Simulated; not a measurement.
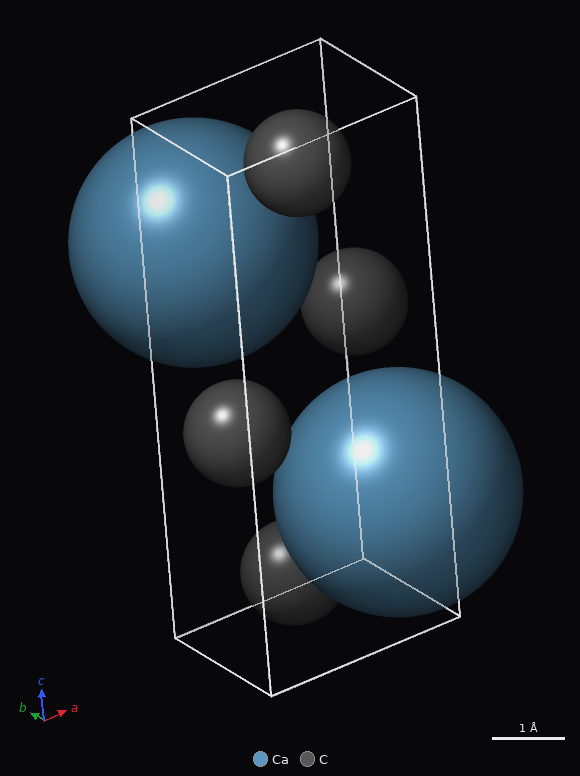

The crystal in a space-filling representation, seen slightly off an axis. One conventional unit cell is framed, with atoms on its boundary repeated.

CaC2, space group P-1 (No. 2), a = 3.832 Å, b = 3.969 Å, c = 7.330 Å, α = 75.80°, β = 76.02°, γ = 64.58°. The initial geometry was a structure listed in the Materials Project. The cell was then strained or its atoms displaced on purpose. It was the input of a calculation with the program.

This one geometry was computed with an electronic-structure code (DFT, plane waves, PAW) at three levels of theory: r2SCAN, HSE06 and PBE. It was relaxed with r2SCAN and then strained.

**How does the band gap change with the level of theory?**

PBE: a gap of 1.98 eV, indirect; r2SCAN: a gap of 2.32 eV, indirect; HSE06: a gap of 3.29 eV, indirect.

**Collect the results in a table.**

| level | cutoff (eV) | k-mesh of the run's cell | gap (eV) | pressure (GPa) |
| --- | --- | --- | --- | --- |
| r2SCAN | 500 | 8×8×4 | 2.32 | 0.1 |
| HSE06 | 420 | 4×4×2 | 3.29 | 0.0 |
| PBE | 420 | 8×8×4 | 1.98 | 1.4 |

Gaps are taken on the k-mesh, the band path or extra points of each run.

Wall time of the runs with 6 atoms in the input: PBE single point, 5.2 s; r2SCAN single point, 13 s; HSE06 single point, 41 s. They ran on 4 threads of Arm Neoverse V1. This isn't a like-for-like benchmark. The hosts were shared, so the times are rough. The program was a development build.
